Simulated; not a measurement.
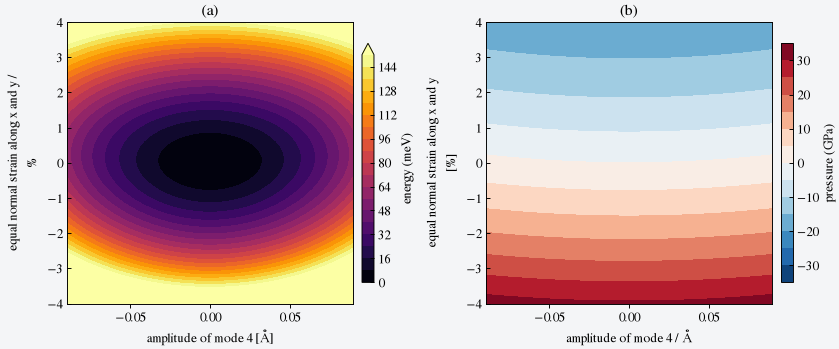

HfN (Fm-3m, No. 225; 2 atoms in the cell). The energy is mapped over a normal mode and a strain (zone-centre modes of the 2-atom cell of this scan) (x, y and z along the cube axes). First axis: amplitude of mode 4 (515 cm⁻¹), largest displacement in the unstrained cell. Second axis: equal normal strain along x and y. Nothing is relaxed (the pattern is fixed in fractional coordinates). The grid has 5 × 5 points; 15 points were computed and 10 follow by symmetry. Points are written as (first, second). Energies: meV per cell, counted from the lowest grid point. These are results of an electronic-structure code, DFT LDA, scalar-relativistic, plane waves, PAW, not measurements. Settings: cutoff 520 eV, k-mesh 18×18×18, gaussian smearing 0.15 eV, no spin polarisation.

Panel (a) is the energy; panel (b) is the computed pressure, in GPa.

Drawn: filled contours, one colour for all values above the top of the scale. Between grid points the surface is interpolated.

How does the pressure vary over the map, and what is it at the lowest grid point?

Answer. It runs from −19.1 GPa at (0.000 Å, 4 %) to 32.5 GPa at (−0.090 Å, −4 %). At the lowest grid point, (0.000 Å, 0 %), it is 0.0 GPa.

```
second ↓, first →  −0.090  −0.045  0.000  0.045  0.090
                4   −18.1   −18.9  −19.1  −18.9  −18.1
                2    −9.5   −10.4  −10.7  −10.4   −9.5
                0     1.4     0.4    0.0    0.4    1.4
               −2    15.2    14.0   13.6   14.0   15.2
               −4    32.5    31.1   30.7   31.1   32.5
```

PAW datasets: the set soft_1.

The run behind this (2 atoms in its input) needed 16 min of wall time on one thread of Arm Neoverse N1. Command: `dft run input.yaml --threads 1 --pin off --max-ram 2048MiB --backend cpu --events-out ev --progress --plain --runs-dir out`. The host was shared, so the time is rough. The program was a development build.
